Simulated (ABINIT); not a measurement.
Al2O3: single-point calculation (part 2 of 2)

The same run, continued: Al2O3 (R-3c, 10 atoms in the cell); Kohn-Sham DFT of a periodic cell, LDA, JTH PAW LDA v2.0, no spin polarisation (ABINIT 10.8.3); cutoff 625.86 eV, 6×6×6 k-mesh, fermi-dirac of 0.05 eV. The structure derives from an entry of the Crystallography Open Database.

Log, continued:
```
 Mean square residual over all n,k,spin=   46.640E-08; max=  14.051E-05
 reduced coordinates (array xred) for   10 atoms
       0.852160000000      0.852160000000      0.852160000000
       0.647840000000      0.647840000000      0.647840000000
       0.147840000000      0.147840000000      0.147840000000
       0.352160000000      0.352160000000      0.352160000000
       0.056680000000      0.750000000000      0.443320000000
       0.750000000000      0.443320000000      0.056680000000
       0.443320000000      0.056680000000      0.750000000000
       0.943320000000      0.250000000000      0.556680000000
       0.250000000000      0.556680000000      0.943320000000
       0.556680000000      0.943320000000      0.250000000000
 rms dE/dt=  8.6084E-03; max dE/dt=  1.0814E-02; dE/dt below (all hartree)
    1       0.008265780291      0.008265780291      0.008265780291
    2      -0.008265780291     -0.008265780291     -0.008265780291
    3      -0.008265780291     -0.008265780291     -0.008265780291
    4       0.008265780291      0.008265780291      0.008265780291
    5       0.010813782657      0.000000000000     -0.010813782657
    6       0.000000000000     -0.010813782657      0.010813782657
    7      -0.010813782657      0.010813782657      0.000000000000
    8      -0.010813782657      0.000000000000      0.010813782657
    9      -0.000000000000      0.010813782657     -0.010813782657
   10       0.010813782657     -0.010813782657     -0.000000000000

 cartesian coordinates (angstrom) at end:
    1      0.00000000000000     0.00000000000000    11.07433048894879
    2     -0.00000000000000    -0.00000000000000     8.41906949863944
    3      0.00000000000000     0.00000000000000     1.92126950277669
    4     -0.00000000000000     0.00000000000000     4.57653049308604
    5     -1.65027492894467    -0.10988406866575     5.41483332988562
    6      0.72997506953319     1.48412204597634     5.41483332988562
    7      0.92029985941148    -1.37423797731059     5.41483332988562
    8      1.65027492894467     0.10988406866575     7.58076666183986
    9     -0.72997506953319    -1.48412204597634     7.58076666183986
   10     -0.92029985941148     1.37423797731059     7.58076666183986

 cartesian forces (hartree/bohr) at end:
    1     -0.00000000000000    -0.00000000000000    -0.00100974081082
    2     -0.00000000000000     0.00000000000000     0.00100974081082
    3      0.00000000000000     0.00000000000000     0.00100974081082
    4      0.00000000000000    -0.00000000000000    -0.00100974081082
    5     -0.00120206015030    -0.00208202925414    -0.00000000000000
    6     -0.00120206015030     0.00208202925414    -0.00000000000000
    7      0.00240412030059     0.00000000000000    -0.00000000000000
    8      0.00120206015030     0.00208202925414     0.00000000000000
    9      0.00120206015030    -0.00208202925414    -0.00000000000000
   10     -0.00240412030059    -0.00000000000000     0.00000000000000
 frms,max,avg= 1.1366189E-03 2.4041203E-03   0.000E+00  0.000E+00  0.000E+00 h/b

 cartesian forces (eV/Angstrom) at end:
    1     -0.00000000000000    -0.00000000000000    -0.05192296014291
    2     -0.00000000000000     0.00000000000000     0.05192296014291
    3      0.00000000000000     0.00000000000000     0.05192296014291
    4      0.00000000000000    -0.00000000000000    -0.05192296014291
    5     -0.06181241820111    -0.10706224886686    -0.00000000000000
    6     -0.06181241820111     0.10706224886686    -0.00000000000000
    7      0.12362483640223     0.00000000000000    -0.00000000000000
    8      0.06181241820111     0.10706224886686     0.00000000000000
    9      0.06181241820111    -0.10706224886686    -0.00000000000000
   10     -0.12362483640223    -0.00000000000000     0.00000000000000
 frms,max,avg= 5.8447291E-02 1.2362484E-01   0.000E+00  0.000E+00  0.000E+00 e/A
 length scales=  9.694716588800  9.694716588800  9.694716588800 bohr
              =  5.130223081476  5.130223081476  5.130223081476 angstroms
 Fermi (or HOMO) energy (hartree) =   0.30370   Average Vxc (hartree)=  -0.43185
 Eigenvalues (hartree) for nkpt=  32  k points:
 kpt#   1, nband= 30, wtk=  0.00463, kpt=  0.0000  0.0000  0.0000 (reduced coord)
  -0.44410   -0.35500   -0.34422   -0.34422   -0.33215   -0.33215   -0.00159    0.03564
   0.04899    0.04899    0.09085    0.09376    0.09376    0.13065    0.14453    0.20244
   0.20244    0.20751    0.20751    0.23727    0.23727    0.25401    0.25401    0.25551
   0.48109    0.58410    0.63938    0.67132    0.67132    0.67596
      occupation numbers for kpt#   1
   2.00000    2.00000    2.00000    2.00000    2.00000    2.00000    2.00000    2.00000
   2.00000    2.00000    2.00000    2.00000    2.00000    2.00000    2.00000    2.00000
   2.00000    2.00000    2.00000    2.00000    2.00000    2.00000    2.00000    2.00000
   0.00000    0.00000    0.00000    0.00000    0.00000    0.00000
 prteigrs : prtvol=0 or 1, do not print more k-points.

 Fermi (or HOMO) energy (eV) =   8.26403   Average Vxc (eV)= -11.75128
 Eigenvalues (   eV  ) for nkpt=  32  k points:
 kpt#   1, nband= 30, wtk=  0.00463, kpt=  0.0000  0.0000  0.0000 (reduced coord)
 -12.08444   -9.66002   -9.36661   -9.36661   -9.03833   -9.03833   -0.04332    0.96977
   1.33302    1.33302    2.47217    2.55135    2.55135    3.55506    3.93288    5.50859
   5.50859    5.64668    5.64668    6.45640    6.45640    6.91192    6.91192    6.95281
  13.09110   15.89421   17.39853   18.26766   18.26767   18.39389
 prteigrs : prtvol=0 or 1, do not print more k-points.

--- !EnergyTerms
iteration_state     : {dtset: 1, }
comment             : Components of total free energy in Hartree
kinetic             :  5.02157082784953E+01
hartree             :  2.67026601442626E+01
xc                  : -2.22372830131529E+01
Ewald energy        : -8.81149731528920E+01
psp_core            :  7.42938640112017E-01
local_psp           : -8.23061295408164E+01
PAW spherical_terms :  8.88609045079531E+00
internal            : -1.06110988193196E+02
'-kT*entropy'       : -1.64106946605168E-14
total_energy        : -1.06110988193196E+02
total_energy_eV     : -2.88742708466779E+03
...

--- !EnergyTermsDC
iteration_state     : {dtset: 1, }
comment             : '"Double-counting" decomposition of free energy'
band_energy         :  1.12570125301256E+00
Ewald energy        : -8.81149731528920E+01
psp_core            :  7.42938640112017E-01
xc_dc               : -2.10351495306988E+01
PAW spherical_terms :  1.17049669918247E+00
internal            : -1.06110986091284E+02
'-kT*entropy'       : -1.64106946605168E-14
total_energy_dc     : -1.06110986091284E+02
total_energy_dc_eV  : -2.88742702747184E+03
...

--- !EnergyTermsWithPAWCore
iteration_state     : {dtset: 1, }
comment             : 'Components of total free energy, including PAW core contributions'
Total energy        : -1.41727615886501E+03
Total energy DC     : -1.41727615676310E+03
Total energy (eV)   : -3.85660489760962E+04
Total energy DC (eV): -3.85660489189003E+04
...

 Cartesian components of stress tensor (hartree/bohr^3)
  sigma(1 1)=  1.99720271E-04  sigma(3 2)=  0.00000000E+00
  sigma(2 2)=  1.99720271E-04  sigma(3 1)=  0.00000000E+00
  sigma(3 3)=  2.09337030E-04  sigma(2 1)=  0.00000000E+00

-Cartesian components of stress tensor (GPa)         [Pressure= -5.9703E+00 GPa]
- sigma(1 1)=  5.87597324E+00  sigma(3 2)=  0.00000000E+00
- sigma(2 2)=  5.87597325E+00  sigma(3 1)=  0.00000000E+00
- sigma(3 3)=  6.15890805E+00  sigma(2 1)=  0.00000000E+00

== END DATASET(S) ==============================================================
================================================================================

 -outvars: echo values of variables after computation  --------
            acell      9.6947165888E+00  9.6947165888E+00  9.6947165888E+00 Bohr
           etotal     -1.0611098609E+02
            fcart     -1.7659524308E-19 -2.3535174442E-19 -1.0097408108E-03
                      -1.4634089047E-19  1.5708909985E-19  1.0097408108E-03
                       2.6333141687E-19  1.5708909985E-19  1.0097408108E-03
                       2.3307706426E-19 -2.3535174442E-19 -1.0097408108E-03
                      -1.2020601503E-03 -2.0820292541E-03 -8.5180192747E-21
                      -1.2020601503E-03  2.0820292541E-03 -4.6238590859E-21
                       2.4041203006E-03  3.2363238411E-21 -8.5180196256E-21
                       1.2020601503E-03  2.0820292541E-03  1.1803488865E-20
                       1.2020601503E-03 -2.0820292541E-03 -8.5180192747E-21
                      -2.4041203006E-03 -8.1498968414E-20  1.1803489216E-20
            rprim      4.6396617860E-01  2.6787099810E-01  8.4438173450E-01
                      -4.6396617860E-01  2.6787099810E-01  8.4438173450E-01
                       0.0000000000E+00 -5.3574199620E-01  8.4438173450E-01
           strten      1.9972027113E-04  1.9972027123E-04  2.0933702976E-04
                       0.0000000000E+00  0.0000000000E+00  0.0000000000E+00
           xangst      1.0716854268E-16  8.5279949884E-17  1.1074330489E+01
                      -3.4217043198E-16 -1.5542018933E-16  8.4190694986E+00
                       1.7647138460E-17  1.4685934906E-17  1.9212695028E+00
                      -2.4961874952E-17  2.8491249551E-18  4.5765304931E+00
                      -1.6502749289E+00 -1.0988406867E-01  5.4148333299E+00
                       7.2997506953E-01  1.4841220460E+00  5.4148333299E+00
                       9.2029985941E-01 -1.3742379773E+00  5.4148333299E+00
                       1.6502749289E+00  1.0988406867E-01  7.5807666618E+00
                      -7.2997506953E-01 -1.4841220460E+00  7.5807666618E+00
                      -9.2029985941E-01  1.3742379773E+00  7.5807666618E+00
             xred      8.5216000000E-01  8.5216000000E-01  8.5216000000E-01
                       6.4784000000E-01  6.4784000000E-01  6.4784000000E-01
                       1.4784000000E-01  1.4784000000E-01  1.4784000000E-01
                       3.5216000000E-01  3.5216000000E-01  3.5216000000E-01
                       5.6680000000E-02  7.5000000000E-01  4.4332000000E-01
                       7.5000000000E-01  4.4332000000E-01  5.6680000000E-02
                       4.4332000000E-01  5.6680000000E-02  7.5000000000E-01
                       9.4332000000E-01  2.5000000000E-01  5.5668000000E-01
                       2.5000000000E-01  5.5668000000E-01  9.4332000000E-01
                       5.5668000000E-01  9.4332000000E-01  2.5000000000E-01
 Calculation completed.
```

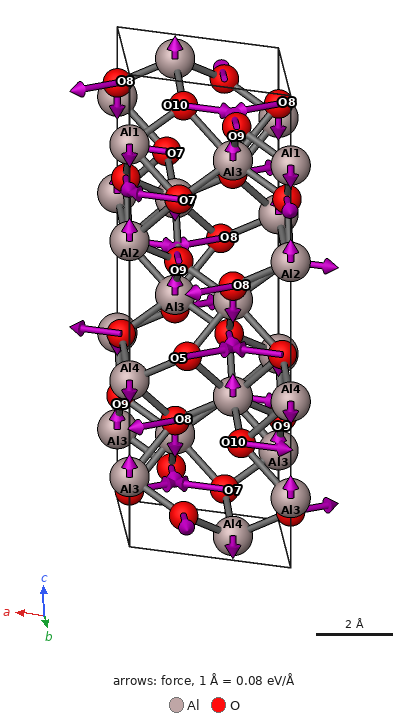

Figure 1. Forces on the atoms as pink arrows (ball-and-stick view of the cell 3 times as large as that of the calculation, set on its symmetry axes, seen at an oblique angle; atoms are numbered from 1 in the order of the input). The largest act on all 6 O atoms (0.12 eV/Å); all 4 Al atoms (0.05 eV/Å). The geometry is not a stationary point of this energy.

The run was set up as follows.

The input:
```
pp_dirpath "./"
pseudos "Al.LDA_PW-JTH.xml, O.LDA_PW-JTH.xml"

acell 9.6947165888 9.6947165888 9.6947165888
rprim
     0.4639661786     0.2678709981     0.8443817345
    -0.4639661786     0.2678709981     0.8443817345
     0.0000000000    -0.5357419962     0.8443817345
ntypat 2
znucl 13 8
natom 10
typat 1 1 1 1 2 2 2 2 2 2
xred
     0.8521600000     0.8521600000     0.8521600000
     0.6478400000     0.6478400000     0.6478400000
     0.1478400000     0.1478400000     0.1478400000
     0.3521600000     0.3521600000     0.3521600000
     0.0566800000     0.7500000000     0.4433200000
     0.7500000000     0.4433200000     0.0566800000
     0.4433200000     0.0566800000     0.7500000000
     0.9433200000     0.2500000000     0.5566800000
     0.2500000000     0.5566800000     0.9433200000
     0.5566800000     0.9433200000     0.2500000000

ecut 625.861884 eV
pawecutdg 45.0

kptopt 1
ngkpt 6 6 6
nshiftk 1
shiftk 0.0 0.0 0.0

ixc 7

nband 30
occopt 3
tsmear 0.05 eV

nstep 100
tolvrs 1.0e-9

iomode 3
prtwf 0
prtden 0
prteig 0
prtebands 0
enunit 2
```

Launch command:
```bash
abinit run.abi > log 2>&1
```

Results in brief:

```csv
quantity,value
outcome,converged
space group (tolerance 0.01 Å),R-3c (167)
electrons treated,48
free energy,−2887.4270 eV
Fermi energy,8.264 eV
gap on the k-point mesh,6.14 eV
pressure,−5.97 GPa
largest force (length of the vector),0.124 eV/Å
hardware,"1 thread of Arm Neoverse N1, 24 GiB of memory available, shared host"
```

The cell is under a tension of 6.0 GPa at this level, so it is not at its volume of zero pressure.
